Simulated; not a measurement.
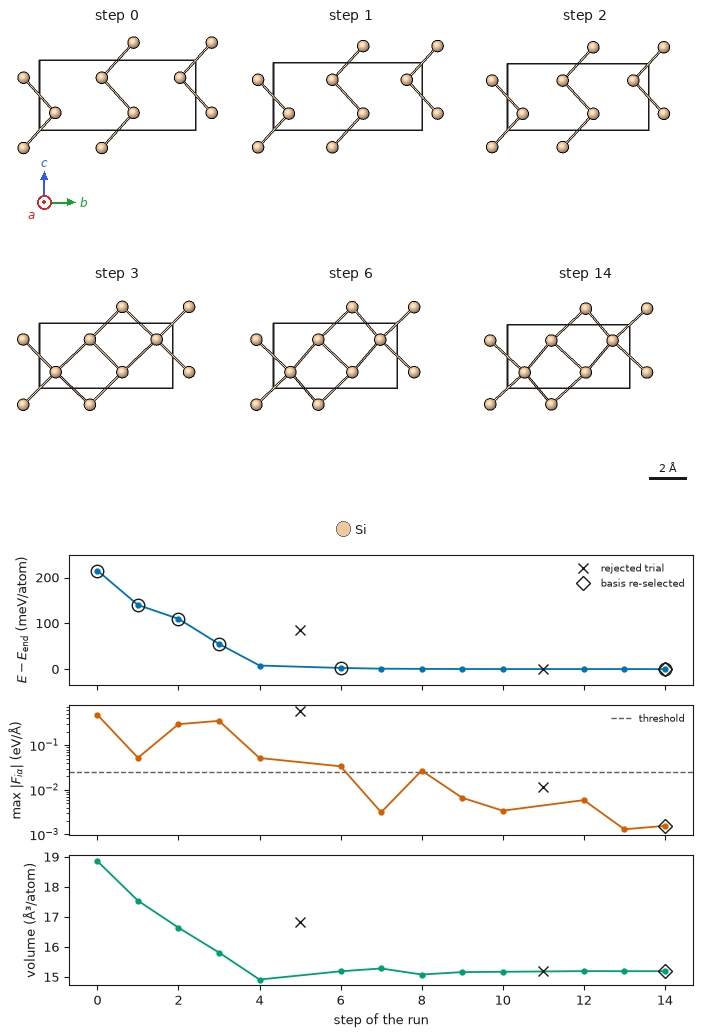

Frames of a relaxation of solid Si (set up in Cmcm), marked on the history of the run. A ball-and-stick model of the conventional cell (2 times the calculation's cell), seen along the a axis. Lengths and directions refer to the drawn axes.

Case: 2 of 2 Ca taken out, relaxed.

All numbers below come from DFT PBE, scalar-relativistic, plane waves, PAW. Settings: plane-wave cutoff 420 eV; k-point mesh 16 × 16 × 10; occupations gaussian; smearing width 0.1 eV; no spin polarisation; cell and atoms relaxed; force threshold 0.025 eV/Å; at most 70 steps.

Describe the path.

Answer. Over 11 accepted moves (14 points after the start) the energy falls by 215 meV per atom. The largest force component goes from 0.48 to 0.0016 eV/Å. The pressure goes from −1.61 to 0.00 GPa. The line search rejected the trial steps at points 5, 11 of the run, counted from 0. The SCF was repeated once at an unchanged geometry on a basis and grid sized afresh for the cell, which shifted the energy by 0.3 meV per atom at most. The largest moves relative to the cell, 0.26 Å, are those of Si atoms. The volume changes by −19.4 %, with a 2.345 → 2.661 Å (+13.5 %), b 8.460 → 6.615 Å (−21.8 %), c 3.802 → 3.452 Å (−9.2 %). Among the contacts that change: Si–Si 3.363 → 2.614 Å, Si–Si 2.345 → 2.661 Å, Si–Si 2.561 → 2.541 Å. New near contacts form, among them: Si–Si (3.36 → 2.61 Å). Among the angles between lasting bonds that change: Si–Si–Si 95.9° → 85.6°. The space group stays Cmcm (No. 63). Energy changes below include the shifts from bases selected anew. From step 0 to 1: Si atoms move most (0.02 Å), volume −7.0 %, energy −75.1 meV per atom. From step 1 to 2: Si atoms move most (0.04 Å), volume −5.1 %, energy −30.2 meV per atom. From step 2 to 3: Si atoms move most (0.09 Å), volume −5.0 %, energy −54.8 meV per atom. From step 3 to 6: Si atoms move most (0.11 Å), volume −3.9 %, energy −52.4 meV per atom. From step 6 to 14: Si atoms move most (0.02 Å), energy −2.7 meV per atom.

```tsv
step	E − E(0), meV/atom	largest force component, eV/Å	pressure, GPa	volume, Å³/atom	note
0	0.00	0.4808	-1.61	18.857	
1	-75.11	0.0521	-0.22	17.542	
2	-105.35	0.2961	0.60	16.643	
3	-160.15	0.3512	-0.49	15.814	
4	-207.27	0.0517	2.27	14.915	
5	-129.11	0.5867	-5.09	16.836	rejected
6	-212.51	0.0337	0.13	15.190	
7	-214.12	0.0031	-0.54	15.284	
8	-214.57	0.0270	0.67	15.083	
9	-214.82	0.0066	0.15	15.163	
10	-214.90	0.0034	0.08	15.173	
11	-214.74	0.0116	0.04	15.205	rejected
12	-214.91	0.0059	-0.01	15.196	
13	-214.94	0.0013	-0.02	15.193	
14	-215.20	0.0016	0.00	15.193	same geometry, new basis
```

Time and hardware: a run of the PBE cell relaxation behind this (2 atoms in its input) took 33 s (wall time) on 2 threads of Intel Xeon Platinum 8259CL (Skylake/Cascade Lake), with a peak memory of 0.47 GiB. The command was `dft run input.yaml --threads 2 --pin off --max-ram 5120MiB --backend cpu --events-out ev --progress --plain --runs-dir out`. The host was shared, so the time is rough. The program was a development build.
